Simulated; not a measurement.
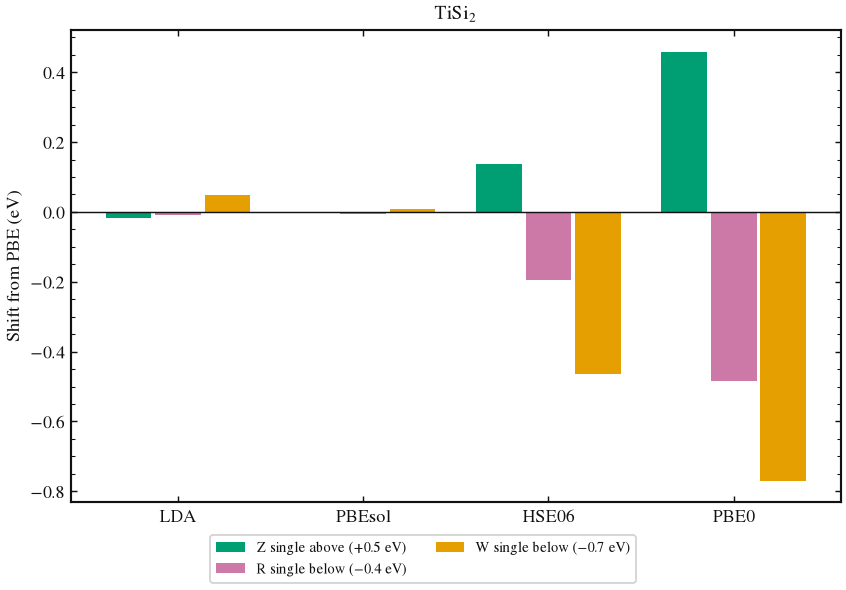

Levels near the Fermi level of TiSi2, space group Immm, 3 atoms in the primitive cell (a = 4.78 Å, b = 4.78 Å, c = 4.78 Å, α = 144.10°, β = 138.02°, γ = 56.40°), a metal, by five methods on one cell, as shifts from PBE. Each level is counted from the Fermi level of its run and named by k point, degeneracy (spin aside) and side; the legend gives its PBE energy. In reduced coordinates of the cell that was run, Z is (−0.5, −0.5, 0.5), R is (−0.5, 0, 0.5) and W is (−0.75, 0.25, 0.25).

> Which method departs most from PBE, and how?

PBE0: it moves Z single above by +0.46 eV, R single below by −0.48 eV and W single below by −0.77 eV. Exact exchange pushes filled levels down from the Fermi level and so widens the occupied bands.

| method | Z single above (eV) | R single below (eV) | W single below (eV) |
| --- | --- | --- | --- |
| LDA | 0.43 | −0.44 | −0.67 |
| PBE | 0.45 | −0.43 | −0.72 |
| PBEsol | 0.45 | −0.44 | −0.71 |
| HSE06 | 0.59 | −0.63 | −1.18 |
| PBE0 | 0.91 | −0.92 | −1.49 |

Settings. LDA: built-in PAW, 12×12×12 k mesh, 420 eV cutoff, Fermi-Dirac smearing of 0.05 eV. PBE: built-in PAW, 12×12×12 k mesh, 420 eV cutoff, Fermi-Dirac smearing of 0.05 eV. PBEsol: built-in PAW, 12×12×12 k mesh, 420 eV cutoff, Fermi-Dirac smearing of 0.05 eV. HSE06: built-in PAW, 8×8×8 k mesh, 420 eV cutoff, Fermi-Dirac smearing of 0.05 eV. PBE0: built-in PAW, 8×8×8 k mesh, 420 eV cutoff, Fermi-Dirac smearing of 0.05 eV. No run carries moments or holds spin-orbit coupling.

The cell comes from a database of computed structures, and whether it is the stable form of this composition wasn't checked. LDA, PBEsol, HSE06 and PBE0: the PAW data sets were made with another functional. HSE06 and PBE0: the k mesh is thin for exact exchange. PBE0: unscreened exact exchange wrongly thins out the states at the Fermi level of a metal. The meshes or smearings differ, which moves the Fermi levels.

Wall times with 3 atoms in the input: PBE single point, 3.8 s on 2 threads; LDA band structure, 8.7 s on 2 threads; PBEsol single point, 11 s on one thread; PBE0 single point, 70 s on one NVIDIA H100 GPU, with 2 threads; HSE06 band structure, 3 min on one NVIDIA H100 GPU, with 2 threads. They ran on 1 to 2 threads of various AMD EPYC, Arm Neoverse and Intel Xeon processors, plus one NVIDIA H100 GPU for 2 of the runs. The times give a sense of scale, and aren't a controlled comparison. The hosts were shared, and the program was a development build.
